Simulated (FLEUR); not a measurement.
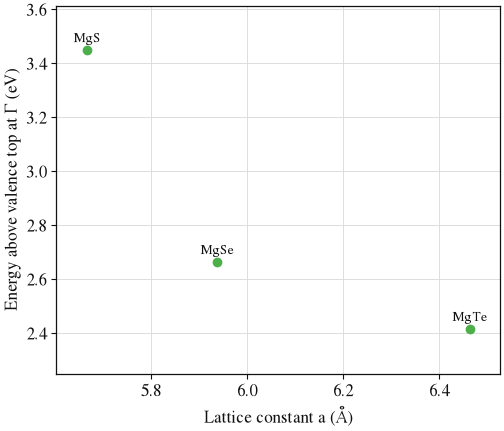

Lowest conduction level at Γ, counted from the valence-band top at Γ, for three zincblende crystals against the lattice constant, each in its database cell. All by FLEUR with PBE, without spin-orbit coupling, no moments; potentials: all-electron.

### How does the value at Γ change from S to Te?

MgS 3.45, MgSe 2.66 and MgTe 2.41 eV: it falls at each step to the heavier element.

| compound | a (Å) | k mesh | Γ (eV) |
| --- | --- | --- | --- |
| MgS | 5.666 | 8×8×8 | 3.45 |
| MgSe | 5.938 | 8×8×8 | 2.66 |
| MgTe | 6.464 | 7×7×7 | 2.41 |

LDA, GGA and most meta-GGA functionals understate gaps. Spin-orbit coupling is left out, which matters for Te and Se. The usual form of MgS is rocksalt. The usual form of MgSe is rocksalt. The usual form of MgTe is wurtzite or NiAs-type. The cells aren't all at rest for this functional, so they lie at different pressures.

Cost: 3 timed runs behind this (PBE single point; inputs of 2 atoms) took 64 s to 3.6 min of wall time each, on one thread of Arm Neoverse V1 or Arm Neoverse V2. Launch command: `inpgen -f crystal.txt -profile fastHighL; fleur_MPI`. The hosts were shared, so the times are rough.
